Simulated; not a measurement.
Single-point calculation, with input and output: MnN

System: MnN (Fm-3m, 2 atoms in the cell).
Method: DFT PBE, scalar-relativistic, plane waves, PAW, spin-polarised.

The structure derives from a Materials Project entry. It belongs to a series of runs on one base structure; here: as before, with the keys of group sym set back to the reference's. Figures and captions count atoms from 1; the log counts them from 0 in places.

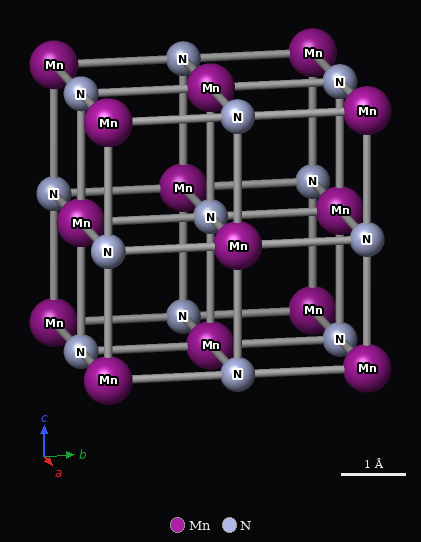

*The structure (ball-and-stick view of the cell 4 times as large as that of the calculation, set on its symmetry axes, seen slightly off an axis).*

Key numbers:

```json
{"quantity": "outcome", "value": "converged"}
{"quantity": "space group (tolerance 0.01 Å)", "value": "Fm-3m (225)"}
{"quantity": "electrons treated", "value": "20"}
{"quantity": "free energy", "value": "−4283.3368 eV"}
{"quantity": "Fermi energy", "value": "17.047 eV"}
{"quantity": "gap on the k-point mesh", "value": "none (metallic)"}
{"quantity": "net moment of the cell", "value": "3.31 μB"}
{"quantity": "integrated absolute moment", "value": "3.32 μB"}
{"quantity": "pressure", "value": "3.22 GPa"}
{"quantity": "largest force (length of the vector)", "value": "under 0.001 eV/Å"}
{"quantity": "hardware", "value": "1 thread of an x86-64 CPU, shared host"}
{"quantity": "wall time", "value": "6.7 s (CPU time 3.1 s; the host was busy)"}
{"quantity": "peak memory", "value": "0.27 GiB"}
```

The input:
```yaml
crystal:
  lattice:
    - [0.0, 2.068693, 2.068693]
    - [2.068693, 0.0, 2.068693]
    - [2.068693, 2.068693, 0.0]
  atoms:
    - { symbol: Mn, position: [0.0, 0.0, 0.0], spin: 2.8 }
    - { symbol: "N", position: [0.5, 0.5, 0.5] }
basis:
  ecutwfc: 420
kpoints:
  mp_grid: { kspacing: 0.89 }
hamiltonian:
  xc: pbe
  dispersion: none
scf:
  occupations: { method: gaussian, width: 0.1 }
  lower_state_search: "off"
output:
  forces: true
  stress: true
  eigenvalues: true
  populations: true
magnetization:
  spin_polarized: true
```

Launch command:
```bash
dft run input.yaml --threads 1 --pin off --max-ram 1331MiB --backend cpu --events-out ev --progress --plain --runs-dir out
```

Log:
```
Engine: dft, x86_64-unknown-linux-gnu
Pseudopotentials: kind: paw
Pseudopotential: Mn, paw, valence charge 15, recommended cutoff 420 eV (normal), Mn.paw
Pseudopotential: N, paw, valence charge 5, recommended cutoff 420 eV (normal), N.paw
Functional definition: PBE
  parameter kappa = 0.804
  parameter beta = 0.06672455060314922
  exchange = pbe_x(kappa = kappa, mu = beta*pi^2/3)
  correlation = pbe_c(beta = beta)
Crystal: 2 atoms, lattice volume = 17.706 Å³
Basis set: ecut = 420 eV, 331 PW (Γ), exchange–correlation on 40×40×40 points (8 copies of the dense FFT grid, shifted against one another)
Bands: 16, of which v1, the nominal top of the filled ones, is band 10 counted from 1 (9 counted from 0)
Symmetry: 48 space group operations
Space group: Fm-3m (ITA 225), of the structure as read, at distance tolerance 2.6e-5 Å
Magnetic group: BNS 225.116 (UNI 1618), of the structure as read, at distance tolerance 2.6e-5 Å
k-points: 4 of 27
Non-local potential: Mn, projectors of the file, l = 0: 3, l = 1: 2, l = 2: 3, l = 3: 1
Non-local potential: N, projectors of the file, l = 0: 2, l = 1: 2, l = 2: 1
PAW form: soft (Blöchl's): semilocal exchange-correlation on the pseudo side does not see the compensation charge
PAW one-centre angular grid: Mn, 590 points (default); XC on 64 Gauss nodes
PAW one-centre angular grid: N, 110 points (default); XC on 64 Gauss nodes
Initial density: superposition of atomic densities (chi_scale 0.1, normalization cell, long waves kept (reshape's long-wave potential 0.00 eV rms))
Starting moments: Σ|m| = 2.8 μB on 1 of 2 sites
Initial wavefunctions: pseudopotential atomic-orbital guess
Functional: x = pbe(κ = 0.804, μ = 0.2195149727645171), c = pbe(β = 0.06672455060314922)
iter 1 solved again at ethr=2.67e-3 eV; its pass at ethr=3.10e-3 eV (dr2=5.34e-1 eV) is discarded
SCF iter   1: F=—  HF=-4283.053789 eV  |F-HF|=—  |Δ(HF+E_count)|=         —  Δρ=7.96e-2 (↑7.96e-2 ↓3.04e-2)  dr2=5.34e-1  dr2_m=3.95e-1  M=3.175 μB ∫|m|=3.175 μB  β_m=1.00  ethr=2.67e-3  ⟨swp⟩=1.0  Hψ=717  notcnv=0
preconditioner: auto → none  [insulator: Δε(μ)=0.185 eV  Ē_g=12.458 eV  σ=0.100 eV  W_gap=0.64  n_scr=8 (ndim 8)  ℏωp=30.6 eV  f_vac=0.000  D(μ)=2.57/eV (n_scr^D=50)  ε∞_Penn≈7.0]
SCF iter   2: F=—  HF=-4283.063614 eV  |F-HF|=—  |Δ(HF+E_count)|=   9.82e-3  Δρ=2.26e-2 (↑2.21e-2 ↓2.26e-2)  dr2=2.24e-1  dr2_m=7.70e-3  M=3.209 μB ∫|m|=3.211 μB  β_m=1.00  ethr=2.67e-3  ⟨swp⟩=3.0  Hψ=239  notcnv=0
SCF iter   3: F=—  HF=-4283.170299 eV  |F-HF|=—  |Δ(HF+E_count)|=   1.07e-1  Δρ=1.40e-2 (↑1.40e-2 ↓1.16e-2)  dr2=4.40e-2  dr2_m=6.57e-4  M=3.198 μB ∫|m|=3.203 μB  β_m=1.00  ethr=1.12e-3  ⟨swp⟩=2.0  Hψ=215  notcnv=0  defer=3
SCF iter   4: F=—  HF=-4283.254433 eV  |F-HF|=—  |Δ(HF+E_count)|=   8.41e-2  Δρ=5.89e-3 (↑5.89e-3 ↓5.03e-3)  dr2=6.55e-3  dr2_m=1.26e-4  M=3.199 μB ∫|m|=3.205 μB  β_m=1.00  ethr=2.20e-4  ⟨swp⟩=2.5  Hψ=216  notcnv=0  defer=3
SCF iter   5: F=—  HF=-4283.295123 eV  |F-HF|=—  |Δ(HF+E_count)|=   4.07e-2  Δρ=2.70e-3 (↑9.01e-4 ↓2.70e-3)  dr2=2.13e-3  dr2_m=1.80e-4  M=3.208 μB ∫|m|=3.214 μB  β_m=1.00  ethr=3.27e-5  ⟨swp⟩=2.0  Hψ=188  notcnv=0  defer=3
SCF iter   6: F=—  HF=-4283.314478 eV  |F-HF|=—  |Δ(HF+E_count)|=   1.94e-2  Δρ=7.32e-4 (↑4.81e-4 ↓7.32e-4)  dr2=4.92e-5  dr2_m=5.19e-5  M=3.208 μB ∫|m|=3.215 μB  β_m=1.00  ethr=1.07e-5  ⟨swp⟩=1.8  Hψ=153  notcnv=0  defer=3
SCF iter   7: F=—  HF=-4283.325053 eV  |F-HF|=—  |Δ(HF+E_count)|=   1.06e-2  Δρ=3.61e-4 (↑3.61e-4 ↓3.12e-4)  dr2=6.10e-6  dr2_m=1.64e-5  M=3.209 μB ∫|m|=3.217 μB  β_m=0.30  ethr=2.46e-7  ⟨swp⟩=2.0  Hψ=209  notcnv=0  defer=3
Mixer restart at iter 7: flushing history
spin-set hold released at iteration 7 (site moments contracting): the magnetisation degrees of freedom join the quasi-Newton model from the next iteration; the mixer history was flushed
SCF iter   8: F=—  HF=-4283.330830 eV  |F-HF|=—  |Δ(HF+E_count)|=   5.78e-3  Δρ=5.38e-4 (↑4.59e-4 ↓5.38e-4)  dr2=3.09e-6  dr2_m=3.99e-5  M=3.211 μB ∫|m|=3.218 μB  β_m=0.65  ethr=3.05e-8  ⟨swp⟩=2.2  Hψ=212  notcnv=0  defer=3
SCF iter   9: F=—  HF=-4283.336663 eV  |F-HF|=—  |Δ(HF+E_count)|=   5.83e-3  Δρ=1.33e-3 (↑1.33e-3 ↓4.90e-4)  dr2=4.55e-4  dr2_m=5.25e-5  M=3.215 μB ∫|m|=3.223 μB  β_m=0.57  ethr=1.54e-8  ⟨swp⟩=3.1  Hψ=297  notcnv=0  defer=3
SCF iter  10: F=—  HF=-4283.336600 eV  |F-HF|=—  |Δ(HF+E_count)|=   6.28e-5  Δρ=8.92e-4 (↑2.62e-4 ↓8.92e-4)  dr2=1.03e-4  dr2_m=4.47e-5  M=3.217 μB ∫|m|=3.225 μB  β_m=0.64  ethr=1.54e-8  ⟨swp⟩=2.8  Hψ=239  notcnv=0  defer=3
SCF iter  11: F=—  HF=-4283.336603 eV  |F-HF|=—  |Δ(HF+E_count)|=   3.17e-6  Δρ=4.62e-4 (↑4.32e-4 ↓4.62e-4)  dr2=1.17e-5  dr2_m=2.95e-5  M=3.220 μB ∫|m|=3.228 μB  β_m=0.82  ethr=1.54e-8  ⟨swp⟩=2.0  Hψ=217  notcnv=0  defer=3
SCF iter  12: F=—  HF=-4283.336626 eV  |F-HF|=—  |Δ(HF+E_count)|=   2.31e-5  Δρ=3.14e-4 (↑1.57e-4 ↓3.14e-4)  dr2=6.80e-6  dr2_m=7.40e-6  M=3.227 μB ∫|m|=3.235 μB  β_m=0.78  ethr=1.54e-8  ⟨swp⟩=2.1  Hψ=218  notcnv=0  defer=3
SCF iter  13: F=—  HF=-4283.336644 eV  |F-HF|=—  |Δ(HF+E_count)|=   1.80e-5  Δρ=2.25e-4 (↑2.04e-4 ↓2.25e-4)  dr2=2.77e-7  dr2_m=7.40e-6  M=3.235 μB ∫|m|=3.244 μB  β_m=0.07  ethr=1.54e-8  ⟨swp⟩=2.0  Hψ=209  notcnv=0  defer=3
SCF iter  14: F=—  HF=-4283.336657 eV  |F-HF|=—  |Δ(HF+E_count)|=   1.28e-5  Δρ=2.41e-4 (↑2.19e-4 ↓2.41e-4)  dr2=4.21e-7  dr2_m=8.40e-6  M=3.241 μB ∫|m|=3.250 μB  β_m=0.08  ethr=5.00e-10  ⟨swp⟩=6.5  Hψ=608  notcnv=0
SCF iter  15: F=—  HF=-4283.336670 eV  |F-HF|=—  |Δ(HF+E_count)|=   1.36e-5  Δρ=2.47e-4 (↑2.31e-4 ↓2.47e-4)  dr2=2.82e-7  dr2_m=9.20e-6  M=3.247 μB ∫|m|=3.256 μB  β_m=0.46  ethr=1.38e-9  ⟨swp⟩=2.0  Hψ=209  notcnv=0
SCF iter  16: F=—  HF=-4283.336667 eV  |F-HF|=—  |Δ(HF+E_count)|=   2.93e-6  Δρ=2.64e-4 (↑2.46e-4 ↓2.64e-4)  dr2=3.41e-7  dr2_m=1.05e-5  M=3.246 μB ∫|m|=3.254 μB  β_m=0.14  ethr=1.38e-9  ⟨swp⟩=2.1  Hψ=191  notcnv=0
SCF iter  17: F=—  HF=-4283.336646 eV  |F-HF|=—  |Δ(HF+E_count)|=   2.18e-5  Δρ=2.63e-4 (↑2.48e-4 ↓2.63e-4)  dr2=3.10e-7  dr2_m=1.05e-5  M=3.236 μB ∫|m|=3.244 μB  β_m=0.01  ethr=1.38e-9  ⟨swp⟩=2.5  Hψ=216  notcnv=0
SCF iter  18: F=—  HF=-4283.336631 eV  |F-HF|=—  |Δ(HF+E_count)|=   1.50e-5  Δρ=2.51e-4 (↑2.30e-4 ↓2.51e-4)  dr2=4.37e-7  dr2_m=9.24e-6  M=3.230 μB ∫|m|=3.238 μB  β_m=0.01  ethr=1.38e-9  ⟨swp⟩=2.0  Hψ=209  notcnv=0
SCF iter  19: F=—  HF=-4283.336592 eV  |F-HF|=—  |Δ(HF+E_count)|=   3.90e-5  Δρ=3.63e-4 (↑3.63e-4 ↓3.40e-4)  dr2=2.29e-7  dr2_m=1.99e-5  M=3.218 μB ∫|m|=3.226 μB  β_m=0.04  ethr=1.38e-9  ⟨swp⟩=3.0  Hψ=237  notcnv=0
SCF iter  20: F=—  HF=-4283.336741 eV  |F-HF|=—  |Δ(HF+E_count)|=   1.49e-4  Δρ=3.53e-4 (↑2.99e-4 ↓3.53e-4)  dr2=2.79e-6  dr2_m=1.67e-5  M=3.273 μB ∫|m|=3.282 μB  β_m=0.04  ethr=1.15e-9  ⟨swp⟩=3.0  Hψ=291  notcnv=0
SCF iter  21: F=—  HF=-4283.336693 eV  |F-HF|=—  |Δ(HF+E_count)|=   4.76e-5  Δρ=3.14e-4 (↑2.81e-4 ↓3.14e-4)  dr2=4.20e-7  dr2_m=1.43e-5  M=3.256 μB ∫|m|=3.265 μB  β_m=0.05  ethr=1.15e-9  ⟨swp⟩=3.4  Hψ=252  notcnv=0
SCF iter  22: F=—  HF=-4283.336761 eV  |F-HF|=—  |Δ(HF+E_count)|=   6.75e-5  Δρ=3.69e-4 (↑3.49e-4 ↓3.69e-4)  dr2=7.62e-7  dr2_m=2.07e-5  M=3.279 μB ∫|m|=3.288 μB  β_m=0.04  ethr=1.15e-9  ⟨swp⟩=3.1  Hψ=262  notcnv=0
SCF iter  23: F=—  HF=-4283.336670 eV  |F-HF|=—  |Δ(HF+E_count)|=   9.10e-5  Δρ=2.73e-4 (↑2.57e-4 ↓2.73e-4)  dr2=4.07e-7  dr2_m=1.13e-5  M=3.246 μB ∫|m|=3.255 μB  β_m=0.04  ethr=1.15e-9  ⟨swp⟩=3.2  Hψ=273  notcnv=0
SCF iter  24: F=—  HF=-4283.336652 eV  |F-HF|=—  |Δ(HF+E_count)|=   1.78e-5  Δρ=2.59e-4 (↑2.44e-4 ↓2.59e-4)  dr2=3.57e-7  dr2_m=1.02e-5  M=3.239 μB ∫|m|=3.247 μB  β_m=0.07  ethr=1.15e-9  ⟨swp⟩=2.2  Hψ=212  notcnv=0
SCF iter  25: F=—  HF=-4283.336617 eV  |F-HF|=—  |Δ(HF+E_count)|=   3.50e-5  Δρ=3.36e-4 (↑3.00e-4 ↓3.36e-4)  dr2=1.26e-6  dr2_m=1.61e-5  M=3.225 μB ∫|m|=3.233 μB  β_m=0.08  ethr=1.15e-9  ⟨swp⟩=3.2  Hψ=249  notcnv=0
SCF iter  26: F=—  HF=-4283.336507 eV  |F-HF|=—  |Δ(HF+E_count)|=   1.10e-4  Δρ=7.99e-4 (↑7.56e-4 ↓7.99e-4)  dr2=3.32e-6  dr2_m=9.72e-5  M=3.205 μB ∫|m|=3.213 μB  β_m=0.10  ethr=1.15e-9  ⟨swp⟩=3.2  Hψ=290  notcnv=0  recentre
SCF iter  27: F=—  HF=-4283.336667 eV  |F-HF|=—  |Δ(HF+E_count)|=   1.60e-4  Δρ=2.69e-4 (↑2.54e-4 ↓2.69e-4)  dr2=3.59e-7  dr2_m=1.10e-5  M=3.246 μB ∫|m|=3.254 μB  β_m=0.19  ethr=1.15e-9  ⟨swp⟩=3.1  Hψ=281  notcnv=0
SCF iter  28: F=—  HF=-4283.336619 eV  |F-HF|=—  |Δ(HF+E_count)|=   4.81e-5  Δρ=3.02e-4 (↑2.84e-4 ↓3.02e-4)  dr2=4.95e-7  dr2_m=1.38e-5  M=3.226 μB ∫|m|=3.234 μB  β_m=0.19  ethr=1.15e-9  ⟨swp⟩=3.0  Hψ=267  notcnv=0
SCF iter  29: F=—  HF=-4283.336679 eV  |F-HF|=—  |Δ(HF+E_count)|=   5.99e-5  Δρ=2.88e-4 (↑2.70e-4 ↓2.88e-4)  dr2=4.53e-7  dr2_m=1.25e-5  M=3.251 μB ∫|m|=3.259 μB  β_m=0.63  ethr=1.15e-9  ⟨swp⟩=3.1  Hψ=266  notcnv=0
SCF iter  30: F=—  HF=-4283.336749 eV  |F-HF|=—  |Δ(HF+E_count)|=   6.94e-5  Δρ=3.73e-4 (↑3.49e-4 ↓3.73e-4)  dr2=8.24e-7  dr2_m=2.10e-5  M=3.275 μB ∫|m|=3.284 μB  β_m=0.36  ethr=1.15e-9  ⟨swp⟩=3.1  Hψ=282  notcnv=0
SCF iter  31: F=—  HF=-4283.336795 eV  |F-HF|=—  |Δ(HF+E_count)|=   4.68e-5  Δρ=3.28e-4 (↑3.07e-4 ↓3.28e-4)  dr2=6.37e-7  dr2_m=1.62e-5  M=3.290 μB ∫|m|=3.299 μB  β_m=0.70  ethr=1.15e-9  ⟨swp⟩=3.2  Hψ=242  notcnv=0
SCF iter  32: F=—  HF=-4283.336831 eV  |F-HF|=—  |Δ(HF+E_count)|=   3.52e-5  Δρ=9.01e-5 (↑7.27e-5 ↓9.01e-5)  dr2=1.99e-7  dr2_m=1.04e-6  M=3.304 μB ∫|m|=3.314 μB  β_m=0.71  ethr=1.15e-9  ⟨swp⟩=3.2  Hψ=254  notcnv=0
SCF iter  33: F=—  HF=-4283.336822 eV  |F-HF|=—  |Δ(HF+E_count)|=   8.83e-6  Δρ=2.83e-4 (↑2.35e-4 ↓2.83e-4)  dr2=1.31e-6  dr2_m=1.07e-5  M=3.313 μB ∫|m|=3.323 μB  β_m=0.44  ethr=9.94e-10  ⟨swp⟩=3.2  Hψ=239  notcnv=0  recentre
SCF iter  34: F=—  HF=-4283.336830 eV  |F-HF|=—  |Δ(HF+E_count)|=   7.94e-6  Δρ=1.03e-4 (↑9.65e-5 ↓1.03e-4)  dr2=5.50e-8  dr2_m=1.60e-6  M=3.304 μB ∫|m|=3.313 μB  β_m=0.04  ethr=5.00e-10  ⟨swp⟩=4.2  Hψ=688  notcnv=0
SCF iter  35: F=—  HF=-4283.336831 eV  |F-HF|=—  |Δ(HF+E_count)|=   9.49e-7  Δρ=7.59e-5 (↑7.34e-5 ↓7.59e-5)  dr2=1.44e-8  dr2_m=8.99e-7  M=3.305 μB ∫|m|=3.314 μB  β_m=0.86  ethr=2.75e-10  ⟨swp⟩=4.5  Hψ=474  notcnv=0
SCF iter  36: F=—  HF=-4283.336820 eV  |F-HF|=—  |Δ(HF+E_count)|=   1.05e-5  Δρ=2.82e-4 (↑2.72e-4 ↓2.82e-4)  dr2=2.69e-7  dr2_m=1.24e-5  M=3.313 μB ∫|m|=3.324 μB  β_m=0.74  ethr=7.19e-11  ⟨swp⟩=6.9  Hψ=628  notcnv=0  recentre
SCF iter  37: F=—  HF=-4283.336830 eV  |F-HF|=—  |Δ(HF+E_count)|=   9.44e-6  Δρ=1.17e-4 (↑1.13e-4 ↓1.17e-4)  dr2=4.43e-8  dr2_m=2.13e-6  M=3.310 μB ∫|m|=3.320 μB  β_m=0.86  ethr=7.19e-11  ⟨swp⟩=2.6  Hψ=521  notcnv=0
SCF iter  38: F=-4283.336832 eV  HF=-4283.336832 eV  |F-HF|=1.61e-10  |Δ(HF+E_count)|=   2.26e-6  Δρ=2.39e-6 (↑2.39e-6 ↓1.90e-6)  dr2=3.40e-11  dr2_m=7.42e-10  M=3.307 μB ∫|m|=3.317 μB  ethr=7.19e-11  ⟨swp⟩=5.1  Hψ=564  notcnv=0
SCF 1 converged in 38 iterations: F = -4283.336832 eV  dr2 = 3.40e-11
  greatest PAW one-centre occupation: 1.001 electrons in one spin orbital (limit 2), on the Mn atom at site 0 (counted from 0), in its partial waves of l = 1
```

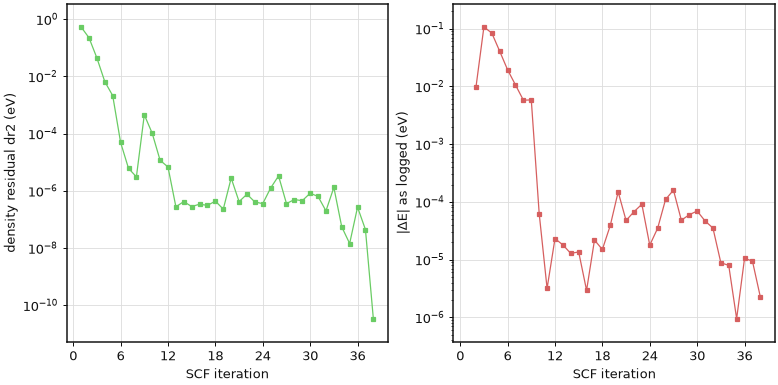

*Convergence of the self-consistent field: density residual dr2 and size of the energy change against the SCF iteration.*

The residual saws up and down around 4 × 10⁻⁷ from about step 13 to 33 before it settles.

```
SCF converged after 38 iterations
Magnetization: 3.3071 μB (11.6535 up, 8.3465 down)
Absolute magnetization: 3.3169 μB (∫|ρ↑−ρ↓|, with the PAW one-centre terms)
Spin contamination: 0.0367 ħ² per cell (⟨S²⟩ above its minimum at these occupations)
Per-site moments (μB) at R_I (Å): [(2.9242227773152805, 0.8533358625), (0.03258422637533903, 0.8533358625)]
Free energy (F): -4283.336832 eV
Harris-Foulkes:  -4283.336832 eV  (|F-HF|=1.61e-10)
Internal energy: -4283.326773 eV  (E = F + TS)
E sigma→0 (E₀):  -4283.331802 eV
Entropy (-TS):   -0.010059 eV (-5.030 meV/atom)
Fermi energy:    17.046526 eV
--- Per-component energies (eV) ---
  E_band       = -180.905918
  E_kinetic    = 433.163487
  E_local      = -1886.979871  (includes V_loc(G=0)·N_el)
  E_nonlocal   = 289.580823
  E_hartree    = 761.232286
  E_xc         = -173.674728
  E_vxc        = -221.865732  (∫ρ·V_xc dr)
  E_paw        = -1427.569482  (= ΣΔE_a)
  E_vpaw       = -317.269591  (= ΣTr[D̂ρ^β])
  E_aug_tail   = 0.000086  (compensation charges beyond the density's cutoff)
  E_ewald      = -2279.079374
  E_smearing   = -0.010059  (= −TS)
  E_closure    = -0.000000  (closes the sum)
  Σ components = -4283.336832   (vs F -4283.336832, Δ=0.00e0)
--- Forces (eV/Å), atoms counted from 1 ---
  atom   1  Mn    -0.00000000     0.00000000    -0.00000000
  atom   2  N      0.00000000    -0.00000000    -0.00000000
  max |Σ_I F_I| component: 9.60e-30 eV/Å
--- Stress (GPa, compression-positive) ---
        3.223351      -0.000000       0.000000
        0.000000       3.223351      -0.000000
       -0.000000      -0.000000       3.223351
  P = ⅓ Tr σ = 3.2234 GPa (32.234 kbar)
--- Band table (eV; the first three rows and the last of 8) ---
  k-point 0 ↑: bands = ["-64.6230", "-33.2884", "-33.2884", "-33.2884", "-0.5291", "13.5931", "13.5931", "13.5931", "14.5067", "14.5067", "15.6018", "15.6018", "15.6018", "22.5085", "32.4268", "35.4113"]
  k-point 1 ↑: bands = ["-64.6087", "-33.4023", "-33.3018", "-33.3018", "1.2560", "9.7036", "11.5091", "11.5091", "14.6030", "14.6030", "15.6577", "19.2499", "19.2499", "24.2173", "29.5544", "32.1414"]
  k-point 2 ↑: bands = ["-64.6040", "-33.3918", "-33.3294", "-33.3294", "1.3159", "10.0345", "12.5232", "13.2887", "13.2887", "14.9642", "15.9711", "15.9711", "17.7292", "26.1842", "29.3987", "29.5602"]
  k-point 3 ↓: bands = ["-61.0315", "-29.9127", "-29.9070", "-29.8326", "2.2912", "10.6249", "11.3030", "12.5952", "17.6660", "18.4261", "18.9752", "19.4577", "20.6750", "27.7524", "29.3739", "29.8202"]
--- Löwdin populations: 2 sites ---
  site symbol       q [e]    m [muB]
     0     Mn     13.9668     3.2301
     1      N      5.9449     0.0736
  spilling = 0.004416 (of n_electrons = 20.000000)
```

File populations.tsv:
```
# site	symbol	l	j	q_up	q_dn
# orbitals = lowdin
# n_electrons = 20.000000
# spilling = 0.004416
0	Mn	0_3S	-	0.999151	0.999231
0	Mn	0_4S	-	0.249274	0.203735
0	Mn	1_3P	-	2.997690	2.997431
0	Mn	2_3D	-	4.352327	1.167953
1	N	0_2S	-	0.843438	0.799003
1	N	1_2P	-	2.165798	2.136650
```

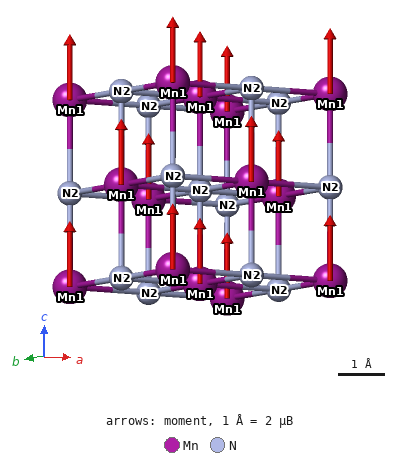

*Magnetic moments of the sites as red arrows (ball-and-stick view of the cell 4 times as large as that of the calculation, set on its symmetry axes, seen at an oblique angle; atoms are numbered from 1 in the order of the input); small moments hardly show. The run is collinear, so the axis drawn is arbitrary.*

Site moments: Mn1 (2.92 μB). They are counted near the atoms and needn't add up to the moment of the cell.
